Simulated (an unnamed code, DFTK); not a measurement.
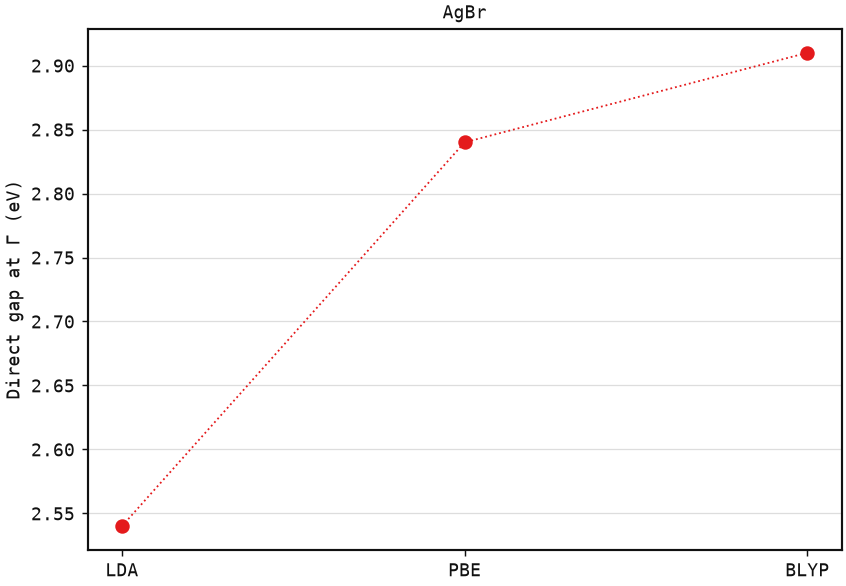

Direct gap at Γ, by several methods on one cell of rocksalt AgBr, space group Fm-3m (No. 225), 2 atoms in the primitive cell, volume scaled by a factor 0.94; cubic a = 5.623 Å. All runs are without spin-orbit coupling and carry no moments. The cell is at 6 GPa in PBE. The smallest gap is indirect or lies off these points.

### How do the methods rank at Γ?

From low to high: LDA 2.54, PBE 2.84, BLYP 2.91 eV. Too close to rank are PBE against BLYP (different programs, potentials, meshes and cutoffs).

| method | program | Γ (eV) |
| --- | --- | --- |
| LDA | unnamed-code LAPW | 2.54 |
| PBE | unnamed-code LAPW | 2.84 |
| BLYP | DFTK | 2.91 |

Settings. LDA: all-electron LAPW, 8×8×8 k mesh, Fermi-Dirac smearing of 0.05 eV (unnamed code). PBE: all-electron LAPW, 8×8×8 k mesh, Fermi-Dirac smearing of 0.05 eV (unnamed code). BLYP: dojo.nc.sr.pbe.v0_5.stringent.upf (PBE), 5×5×5 k mesh, 1116 eV cutoff, Fermi-Dirac smearing of 0.05 eV (DFTK).

These are three of the 6 methods that were run on this cell. The runs come from different programs and meshes, which adds differences of its own. Spin-orbit coupling is left out, which matters for Br. LDA, GGA and most meta-GGA functionals understate gaps. BLYP: the potentials were made for another functional. Over all k points computed the smallest gap is 0.38 eV in LDA, 0.67 eV in PBE and 0.93 eV in BLYP, and a mesh with an odd division can miss a smaller one.

Wall-clock times with 2 atoms in the input: LDA single point in the unnamed code, 7.7 s on one thread of Arm Neoverse V1; PBE single point in the unnamed code, 9.5 s on one thread of Arm Neoverse V1. The times give a sense of scale, and aren't a controlled comparison. The hosts were shared, so the times are rough. The unnamed code was a development build.
